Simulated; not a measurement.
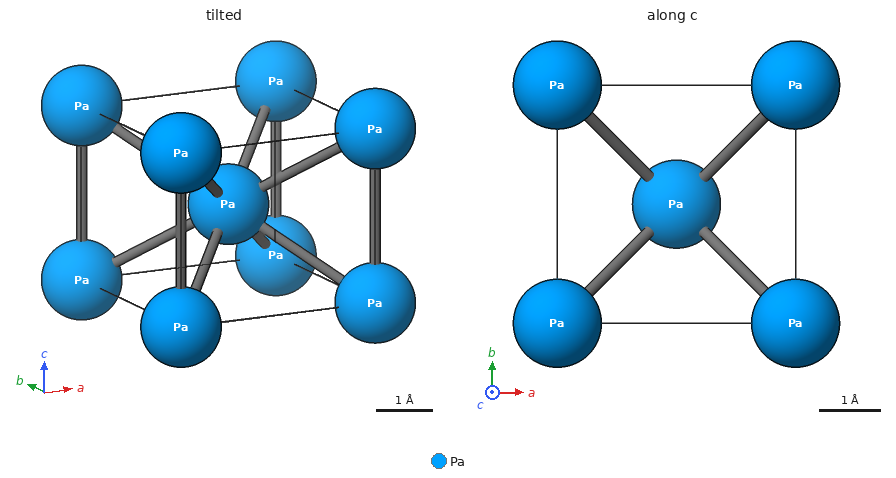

View slightly off an axis and along the c axis, drawn as a ball-and-stick model. The conventional unit cell is outlined; an atom on or near a face, edge or corner is repeated at each equivalent position.

Size of the cell: a = 3.94 Å, b = 3.94 Å, c = 3.24 Å, α = 90.00°, β = 90.00°, γ = 90.00°.

Contacts drawn as bonds: Pa–Pa up to 3.61 Å (cut-off distances).

How many atoms make up the cell?

Answer. 2 (protactinium), counting shared atoms by their share.

What kind of lattice is this?

Answer. Body-centred tetragonal.

Space group?

Answer. I4/mmm (No. 139), with Pa on 2a.

Is the bonded network molecular, chain-like, layered or three-dimensional?

Answer. The bonds build a three-dimensional framework.

The model was built from a structure as deposited in the Crystallography Open Database. Earlier steps of the study may have refined or changed the cell and positions. A calculation with the program used it as input.

At this level of theory the cell isn't at rest (stretched, at -7 GPa), so its distances can differ from those at equilibrium, the more so the softer the solid.

Cost: the run behind this took 15 s of wall time on one thread (processor not recorded). The program was a development build.
